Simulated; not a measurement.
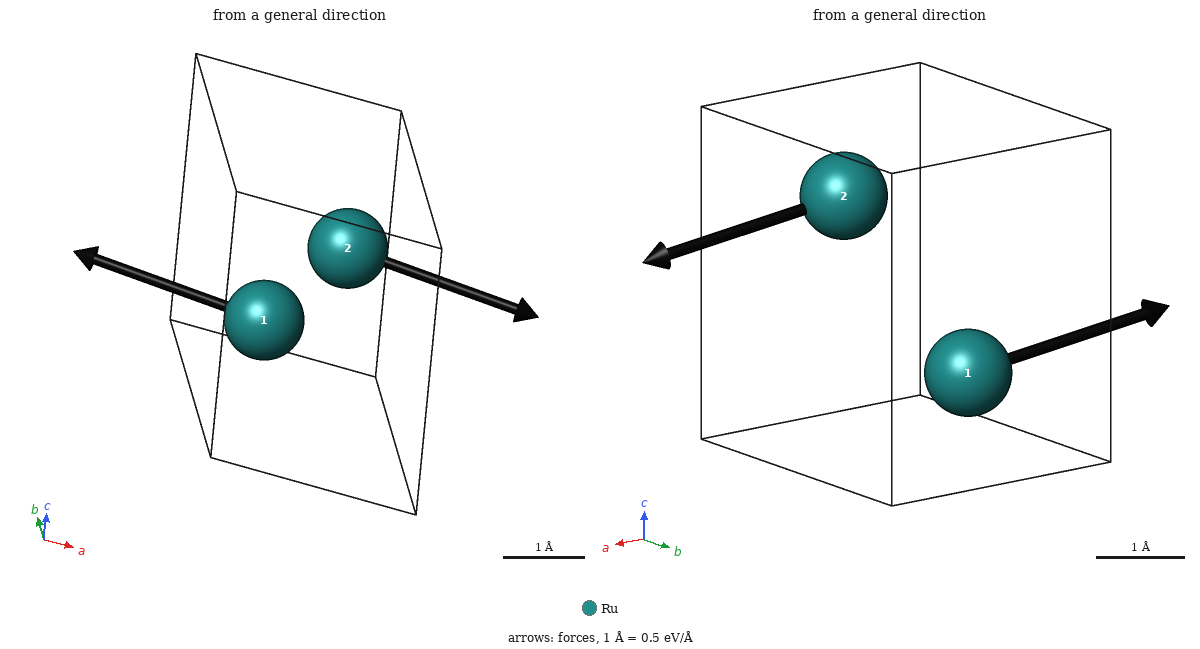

Spheres-only drawing of the structure, looking from two general directions. The outline marks the simulation cell. The arrows are the computed forces on the atoms.

System: Ru. Calculation details: DFT PBE, scalar-relativistic, plane waves, PAW; plane-wave cutoff 420 eV, k-points on a 12×12×8 grid, Gaussian smearing of 0.15 eV, no spin polarisation.

Is the structure at a minimum of the energy?

Answer. No. The atoms still feel forces of up to about 1 eV/Å, far above a usual threshold of 0.01 to 0.03 eV/Å.

Which atom feels the largest force?

Answer. Ru1 and Ru2, about 1 eV/Å.

Provenance: a structure as deposited in the Crystallography Open Database. The cell was then strained or its atoms displaced on purpose. It was run through an electronic-structure code as a DFT input.

Timing: the PBE single point behind this (2 atoms in its input) needed 7.8 s of wall time on 2 threads of Arm Neoverse V1, with a peak memory of 0.5 GiB. The host was shared, and the program was a development build.
